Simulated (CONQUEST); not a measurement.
**A series of single points on Sc2C**

System: Sc2C (P-3m1, 6 atoms in the cell).
Method: Kohn-Sham DFT of a periodic cell, PBE, PseudoDojo NC PBE, no spin polarisation (CONQUEST 1.3).

The 7 runs differ only in the geometry, by an even scaling of the cell at fixed fractional positions. The structure derives from a Materials Project entry.

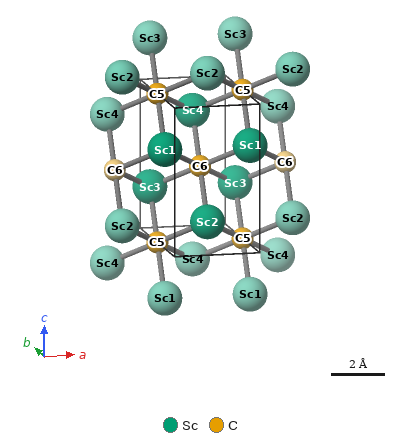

Figure 1. The structure of run 4 (ball-and-stick view of the cell of the calculation, seen slightly off an axis; neighbours outside the cell are drawn fainter; atoms are numbered from 1 in the order of the input).

### Input of run 4
```
IO.Title Sc2C
IO.Coordinates coords.dat
IO.FractionalAtomicCoords T
IO.Iprint 2
IO.Iprint_init 1
General.NumberOfSpecies 2
General.PseudopotentialType hamann
AtomMove.TypeOfRun static
AtomMove.FullStress T
Grid.PointsAlongX 36
Grid.PointsAlongY 60
Grid.PointsAlongZ 64
DM.SolutionMethod diagon
Diag.MPMesh T
Diag.GammaCentred T
Diag.MPMeshX 8
Diag.MPMeshY 5
Diag.MPMeshZ 5
Diag.kT 0.00183747
minE.SCTolerance 1e-6
SC.MaxIters 100
IO.AtomChargeOutput T
%block ChemicalSpeciesLabel
1 44.960 Sc
2 12.010 C
%endblock
```

Command:
```bash
OMP_NUM_THREADS=1 Conquest
```

Lattice vectors (Å) and fractional positions of run 4:
```
   3.332837    0.000000    0.000000
   0.000000    5.649868    0.000000
   0.000000    0.000000    5.772643
Sc  0.000000  0.282436  0.666667
Sc  0.500000  0.282436  0.166667
Sc  0.000000  0.717564  0.333333
Sc  0.500000  0.717564  0.833333
C   0.000000  0.500000  0.000000
C   0.500000  0.500000  0.500000
```

Run 6 has the same physical settings and fractional positions; its lattice vectors (Å) are:
```
   3.376695    0.000000    0.000000
   0.000000    5.724217    0.000000
   0.000000    0.000000    5.848608
```

### Results, with one run withheld

| run | volume per atom (Å³) | free energy per atom, from the lowest run given (meV) | pressure (GPa) |
| --- | --- | --- | --- |
| 1 | 17.030 | 24.37 | 7.45 |
| 2 | 17.392 | 10.62 | 4.73 |
| 3 | 17.754 | 2.69 | 2.31 |
| 4 | 18.117 | 0.00 | 0.09 |
| 5 | 18.479 | 2.06 | −1.93 |
| 6 | 18.841 | ? | ? |
| 7 | 19.204 | 19.01 | −5.51 |

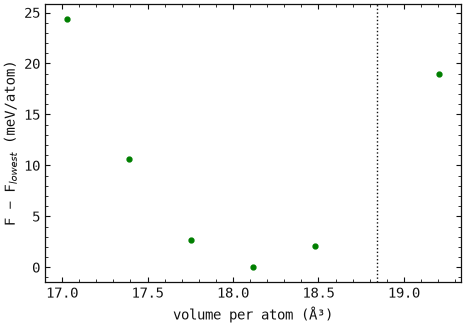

Figure 2. Free energy per atom of the runs given; the dotted line marks run 6.

Estimate the energy of run 6 from the others.

A cubic polynomial in V^(−2/3) (the Birch–Murnaghan form), fitted to the 6 runs given, misses them by at most 0.02 meV per atom. With x = V^(−2/3) − 0.14574 Å⁻², it reads F = 0.44853 + 1099.8 x + 6.3839e+05 x² − 7.6403e+05 x³ (meV per atom). At run 6 it gives 8.54 meV per atom, and the run itself gives 8.52. The slope of the fit gives a pressure −dF/dV of −3.77 GPa there, and the run prints −3.77 GPa. The fit has its minimum at 18.134 Å³ per atom, where V d²F/dV² gives 106 GPa. Cell shape and fractional positions are held, so this is the stiffness under even scaling; the relaxed bulk modulus wasn't computed.

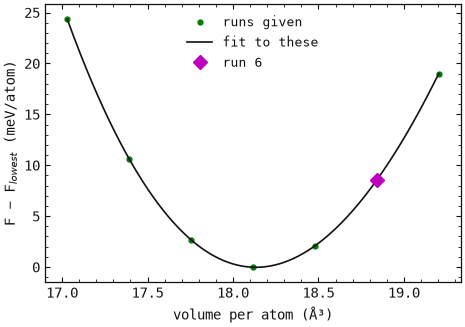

Figure 3. The fit and the withheld run.

### Some lines of the output (run 6)
```
[...]
          DFT Total Energy                 :      -205.675567143836020 Ha
          Free Energy (E-TS)               :      -205.678639057990353 Ha
          DFT Total Energy                 :      -205.676714737187780 Ha
          Free Energy (E-TS)               :      -205.678604566638597 Ha
          DFT Total Energy                 :      -205.676854854524208 Ha
          Free Energy (E-TS)               :      -205.678594237204322 Ha
          DFT Total Energy                 :      -205.676899928921017 Ha
          Free Energy (E-TS)               :      -205.678594169597716 Ha
          DFT Total Energy                 :      -205.676899571195577 Ha
          Free Energy (E-TS)               :      -205.678594249105771 Ha
          DFT Total Energy                 :      -205.676900057660987 Ha
      | Free Energy as E-TS      =      -205.678594249105771 Ha
      |* DFT total energy        =      -205.676900057660987 Ha
    force: Average pressure:     -3.76611398 GPa
```

Notes: With a small basis of atomic orbitals these values can differ much from converged plane-wave results.

Run times: 7 timed runs behind this (PBE equation of state) took 92 s to 1.9 min of wall time each (median 1.8 min), on one thread of AMD EPYC 9B45 (Zen 5). The hosts were shared, so the times are rough.
